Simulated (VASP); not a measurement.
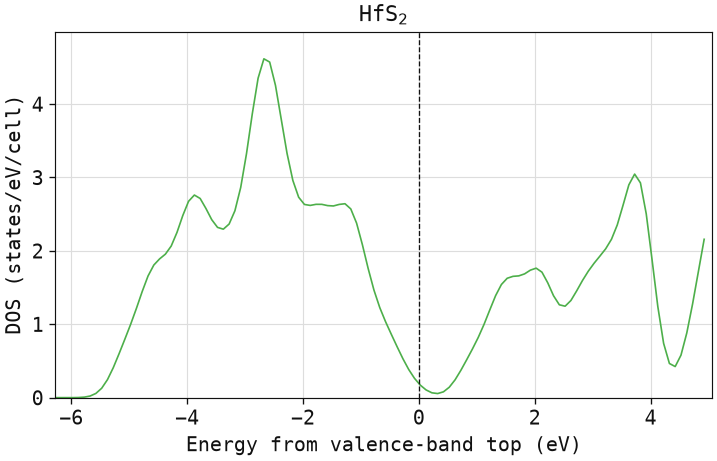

Describe the figure.

Density of states of CdI2-type HfS2, space group P-3m1, 3 atoms in the cell (a = 3.599 Å, c = 5.765 Å (hexagonal axes)). Level of theory: LDA, VASP PAW LDA potentials, release 64 (Hf_pv, S), no spin polarisation, no spin-orbit coupling, 9×9×5 k mesh, 520 eV cutoff; code VASP. Energies are counted from the top of the valence band. The DOS curve is built from the levels of the k mesh with Gaussians 0.55 eV wide, which also blur the band edges; ripples of that width can come from the mesh.

There is a gap; over the k points computed it is 0.71 eV (indirect; the smallest direct gap on the k mesh is 1.69 eV). Within the window shown, the tallest peak of the filled states lies 2.7 eV under the valence-band top, at about 4.6 states per eV and cell.

Spin-orbit coupling is left out, which matters for Hf. LDA, GGA and most meta-GGA functionals understate gaps. The cell is at −3 GPa in this functional. The cell was derived from a database entry in an earlier step, so it needn't be the measured one.

The LDA band structure behind this (3 atoms in its input) took 2.1 min (wall time) on 2 MPI ranks of AMD EPYC 7R13 (Zen 3). The command was `mpirun -np 2 vasp_std > vasp.out`. The host was shared with other jobs.
